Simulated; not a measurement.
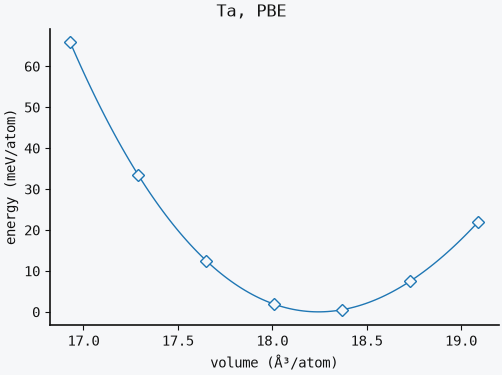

The plot gives the computed energy against volume for Ta, space group Im-3m (No. 229).

Cell as given: a = 2.860 Å, b = 2.860 Å, c = 2.860 Å, α = 109.47°, β = 109.47°, γ = 109.47°; 1 atom.

Method: plane-wave DFT, no spin polarisation; energies at scaled volumes of the given cell, shape and fractions fixed, counted from the fit's minimum, third-order Birch-Murnaghan fit. Level: PBE.

- k mesh: 11×11×11
- occupations: Fermi–Dirac
- smearing width: 0.05 eV
- potentials: built-in PAW
- wave cutoff: 420 eV
- density cutoff: 1680 eV

The numbers behind the figure:

```tsv
volume (Å³/atom)	energy (meV/atom)
16.93	65.87
17.29	33.43
17.65	12.51
18.01	1.89
18.37	0.52
18.73	7.49
19.09	22.01
```

Time and hardware: the PBE equation of state behind this took 2.9 s on 2 threads of Arm Neoverse V2. The host was shared, and the program was a development build.
